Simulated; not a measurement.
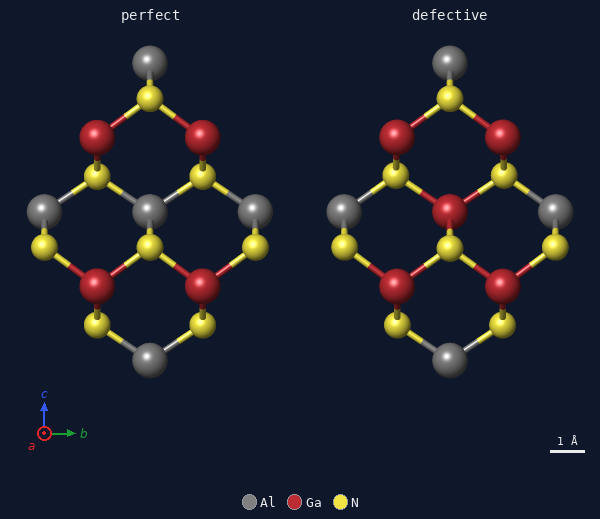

Left: perfect AlGaN₂. Right: the same region with one point defect, after relaxing the atoms in a supercell of 32 sites. Style: ball-and-stick. Shown: the atoms within 4.6 Å of one point, in a slice 5.0 Å thick across the line of sight, along the a axis.

Level of theory: DFT PBE, scalar-relativistic, plane waves, PAW. Settings: plane-wave cutoff 420 eV; k-point mesh 2 × 2 × 2; occupations gaussian; smearing width 0.01 eV; mesh shifted by (0.5, 0.5, 0.5); no spin polarisation. The cell is small and the k-mesh coarse, so the numbers are rough. The axes drawn are those of the host's conventional cell.

**What kind of defect was made?**

An aluminium atom is replaced by gallium.

The charge state of the cell is 0.

**What does the relaxation do around it?**

In the host the Al atom has 4 N at 1.91 Å; the Ga atom ends with 4 N at 1.96 Å. Of the host's atoms, a nitrogen atom moves furthest from its site, by 0.06 Å. Relaxing the atoms from the host's sites lowers the energy by 0.12 eV. At a tolerance of 0.02 Å the relaxed supercell has space group I-42m.

Wall time of the runs with 32 atoms in the input, where recorded: PBE single point, 12 s on 4 threads of Arm Neoverse N1; PBE relaxation, 30 s on 4 threads of Arm Neoverse V1. This isn't a like-for-like benchmark. The machines were shared with other jobs. The program was a development build.
